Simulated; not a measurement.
# Single-point calculation, with input and output: Sn (part 2 of 2)

The same run, continued: Sn (slab, 17 atoms in the cell); DFT PBEsol, scalar-relativistic, plane waves, PAW, no spin polarisation; cutoff 420 eV, 2×2×1 k-mesh, Gaussian smearing of 0.1 eV. The structure derives from an entry of the Crystallography Open Database. It belongs to a series of runs on one base structure; here: k mesh: [2, 2, 1].

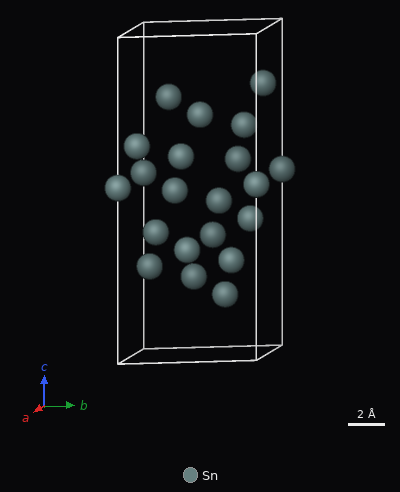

The structure as given in the input (spheres-only view of the cell of the calculation, with the vacuum cut short, seen slightly off an axis). An atom can appear more than once, as a periodic image.

## Output, continued
```
  k-point 1: bands = ["-20.5351", "-20.5209", "-20.5171", "-20.5067", "-20.5067", "-20.4970", "-20.4882", "-20.4857", "-20.4654", "-20.4601", "-20.4597", "-20.4413", "-20.4348", "-20.4195", "-20.4193", "-20.4025", "-20.3973", "-20.3710", "-20.3701", "-20.3653", "-20.3631", "-20.3536", "-20.3478", "-20.3415", "-20.3326", "-20.3310", "-20.3224", "-20.3221", "-20.3053", "-20.3053", "-20.2933", "-20.2885", "-20.2829", "-20.2803", "-20.2750", "-20.2678", "-20.2627", "-20.2621", "-20.2525", "-20.2507", "-20.2465", "-20.2236", "-20.2207", "-20.2145", "-20.2082", "-20.2059", "-20.1947", "-20.1870", "-20.1860", "-20.1729", "-20.1650", "-20.1633", "-20.1572", "-20.1526", "-20.1498", "-20.1375", "-20.1301", "-20.1271", "-20.1058", "-20.1051", "-20.0879", "-20.0873", "-20.0741", "-20.0741", "-20.0618", "-20.0588", "-20.0526", "-20.0511", "-20.0457", "-20.0432", "-20.0363", "-20.0310", "-20.0304", "-20.0187", "-20.0185", "-20.0077", "-20.0062", "-20.0003", "-20.0000", "-19.9698", "-19.9679", "-19.9342", "-19.9336", "-19.9180", "-19.9180", "-8.5330", "-8.5152", "-7.9690", "-7.9662", "-7.2381", "-7.1744", "-6.5693", "-6.4265", "-6.1398", "-5.9727", "-5.5274", "-4.8796", "-4.6135", "-3.7677", "-3.5659", "-3.0046", "-2.8864", "-1.8165", "-1.8085", "-1.1732", "-1.1577", "-1.1389", "-1.1299", "-0.9182", "-0.7958", "-0.7709", "-0.7503", "-0.6065", "-0.2675", "-0.2541", "0.3736", "0.4423", "0.6830", "0.6834", "1.0470", "1.2371", "1.4479", "1.6371", "2.2191", "2.2841", "2.2954", "2.6787", "2.8237", "2.9531", "3.0671", "3.1388", "3.1488", "3.4074", "3.4507", "3.8564", "4.0371", "4.0986", "4.2468", "4.7780", "4.8137", "5.2364", "5.2953", "5.3872"]
  k-point 2: bands = ["-20.5305", "-20.5274", "-20.5186", "-20.5116", "-20.5039", "-20.4967", "-20.4906", "-20.4839", "-20.4727", "-20.4649", "-20.4530", "-20.4440", "-20.4351", "-20.4189", "-20.4037", "-20.3987", "-20.3872", "-20.3788", "-20.3660", "-20.3647", "-20.3571", "-20.3541", "-20.3456", "-20.3400", "-20.3363", "-20.3282", "-20.3248", "-20.3189", "-20.3164", "-20.3102", "-20.3063", "-20.3021", "-20.2943", "-20.2871", "-20.2802", "-20.2683", "-20.2587", "-20.2460", "-20.2449", "-20.2357", "-20.2289", "-20.2263", "-20.2211", "-20.2091", "-20.2057", "-20.1997", "-20.1933", "-20.1913", "-20.1861", "-20.1765", "-20.1753", "-20.1658", "-20.1584", "-20.1473", "-20.1400", "-20.1330", "-20.1302", "-20.1234", "-20.1111", "-20.1027", "-20.1001", "-20.0935", "-20.0749", "-20.0731", "-20.0674", "-20.0614", "-20.0534", "-20.0528", "-20.0453", "-20.0425", "-20.0371", "-20.0331", "-20.0282", "-20.0219", "-20.0190", "-20.0120", "-20.0097", "-19.9941", "-19.9836", "-19.9782", "-19.9687", "-19.9419", "-19.9323", "-19.9204", "-19.9093", "-8.2613", "-8.2373", "-7.8745", "-7.7507", "-7.6014", "-7.2855", "-7.1931", "-6.9760", "-5.9557", "-5.2050", "-5.0952", "-4.8300", "-4.7434", "-4.3864", "-3.9350", "-3.7240", "-3.4145", "-1.9009", "-1.8399", "-1.4807", "-1.3712", "-0.8135", "-0.7598", "-0.7050", "-0.6169", "-0.5115", "-0.2867", "-0.1723", "-0.1287", "0.0394", "0.2142", "0.3658", "0.6426", "0.9486", "0.9571", "1.0584", "1.4581", "1.6414", "2.1898", "2.4829", "2.9607", "3.1110", "3.1818", "3.2957", "3.4727", "3.6627", "4.0490", "4.1480", "4.2708", "4.4060", "4.5261", "4.6413", "4.6514", "4.8360", "4.9097", "5.0900", "5.2218", "5.3031"]
  k-point 3: bands = ["-20.5305", "-20.5274", "-20.5186", "-20.5116", "-20.5039", "-20.4967", "-20.4906", "-20.4839", "-20.4727", "-20.4649", "-20.4530", "-20.4440", "-20.4351", "-20.4189", "-20.4037", "-20.3987", "-20.3872", "-20.3788", "-20.3660", "-20.3647", "-20.3571", "-20.3541", "-20.3456", "-20.3400", "-20.3363", "-20.3282", "-20.3248", "-20.3189", "-20.3164", "-20.3102", "-20.3063", "-20.3021", "-20.2943", "-20.2871", "-20.2802", "-20.2683", "-20.2587", "-20.2460", "-20.2449", "-20.2357", "-20.2289", "-20.2263", "-20.2211", "-20.2091", "-20.2057", "-20.1997", "-20.1933", "-20.1913", "-20.1861", "-20.1765", "-20.1753", "-20.1658", "-20.1584", "-20.1473", "-20.1400", "-20.1330", "-20.1302", "-20.1234", "-20.1111", "-20.1027", "-20.1001", "-20.0935", "-20.0749", "-20.0731", "-20.0674", "-20.0614", "-20.0534", "-20.0528", "-20.0453", "-20.0425", "-20.0371", "-20.0331", "-20.0282", "-20.0219", "-20.0190", "-20.0120", "-20.0097", "-19.9941", "-19.9836", "-19.9782", "-19.9687", "-19.9419", "-19.9323", "-19.9204", "-19.9093", "-8.2613", "-8.2373", "-7.8745", "-7.7507", "-7.6014", "-7.2855", "-7.1931", "-6.9760", "-5.9557", "-5.2050", "-5.0952", "-4.8300", "-4.7434", "-4.3864", "-3.9350", "-3.7240", "-3.4145", "-1.9009", "-1.8399", "-1.4807", "-1.3712", "-0.8135", "-0.7598", "-0.7050", "-0.6169", "-0.5115", "-0.2867", "-0.1723", "-0.1287", "0.0394", "0.2142", "0.3658", "0.6426", "0.9486", "0.9571", "1.0584", "1.4581", "1.6414", "2.1898", "2.4829", "2.9607", "3.1110", "3.1818", "3.2957", "3.4727", "3.6627", "4.0490", "4.1480", "4.2708", "4.4060", "4.5261", "4.6413", "4.6514", "4.8360", "4.9097", "5.0900", "5.2218", "5.3031"]
```

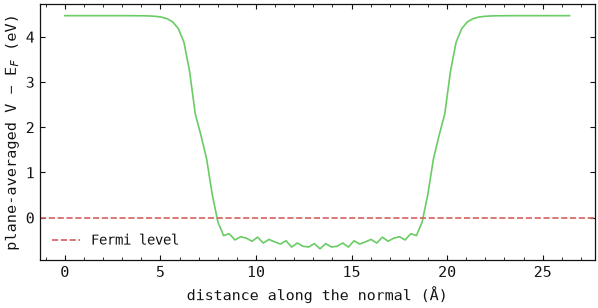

Plane average of the electrostatic potential energy of an electron across the cell, from the Fermi level. The vacuum level lies 4.47 eV above the Fermi level.

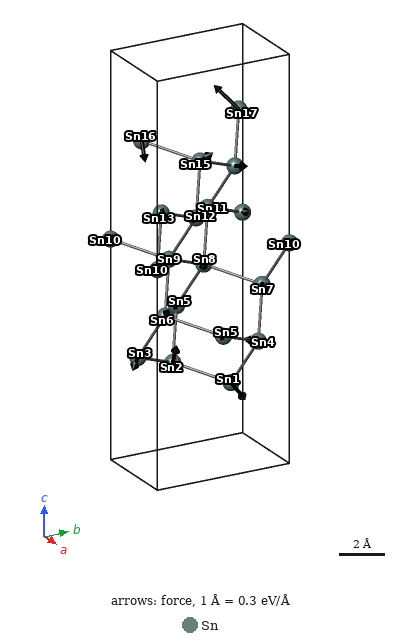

Forces on the atoms as black arrows (ball-and-stick view of the cell of the calculation, with the vacuum cut short, seen slightly off an axis; atoms are numbered from 1 in the order of the input); the smallest are left out. The largest act on Sn1, Sn17 (0.47 eV/Å); Sn2, Sn16 (0.31 eV/Å); Sn3, Sn15 (0.25 eV/Å); Sn4, Sn14 (0.21 eV/Å), among others. 

This output came from the following input.

## The input
```yaml
crystal:
  lattice:
    - [6.5415585737, 0.0, 0.0]
    - [-3.2707792869, 7.3136848248, 0.0]
    - [0.0, 0.0, 26.7018957197]
  atoms:
    - { symbol: Sn, position: [0.6, 0.7, 0.2808789338] }
    - { symbol: Sn, position: [0.2, 0.4, 0.3082690671] }
    - { symbol: Sn, position: [0.3, 0.1, 0.3356592003] }
    - { symbol: Sn, position: [0.9, 0.8, 0.3630493336] }
    - { symbol: Sn, position: [0.0, 0.5, 0.3904394669] }
    - { symbol: Sn, position: [0.6, 0.2, 0.4178296002] }
    - { symbol: Sn, position: [0.7, 0.9, 0.4452197334] }
    - { symbol: Sn, position: [0.3, 0.6, 0.4726098667] }
    - { symbol: Sn, position: [0.4, 0.3, 0.5] }
    - { symbol: Sn, position: [0.0, 0.0, 0.5273901333] }
    - { symbol: Sn, position: [0.1, 0.7, 0.5547802666] }
    - { symbol: Sn, position: [0.7, 0.4, 0.5821703998] }
    - { symbol: Sn, position: [0.8, 0.1, 0.6095605331] }
    - { symbol: Sn, position: [0.4, 0.8, 0.6369506664] }
    - { symbol: Sn, position: [0.5, 0.5, 0.6643407997] }
    - { symbol: Sn, position: [0.1, 0.2, 0.6917309329] }
    - { symbol: Sn, position: [0.2, 0.9, 0.7191210662] }
basis:
  ecutwfc: 420
kpoints:
  mp_grid: { grid: [2, 2, 1] }
hamiltonian:
  xc: pbesol
scf:
  occupations: { method: gaussian, width: 0.1 }
output:
  forces: true
  stress: true
  eigenvalues: true
efield:
  axis: 3
  dipole_correction: true
  ramp_width: 0.04
```

Command:
```bash
dft run input.yaml --threads 4 --pin off --max-ram 10240MiB --backend cpu --events-out ev --progress --plain --runs-dir out
```

## Key numbers

| quantity | value |
| --- | --- |
| outcome | converged |
| electrons treated | 238 |
| free energy | −101140.0053 eV |
| work function, top face | 4.47 eV |
| work function, bottom face | 4.47 eV |
| Fermi energy | 0.957 eV |
| gap on the k-point mesh | none (metallic) |
| work function (upper face) | 4.47 eV |
| largest force (length of the vector) | 0.472 eV/Å |
| hardware | 4 threads of AMD EPYC (Zen 5), 32 GiB of memory available, shared host |
| wall time | 4.3 s (CPU time 16 s) |
| peak memory | 3.5 GiB |

The k-point mesh may be coarse for a cell of this size, so the results may not be converged.
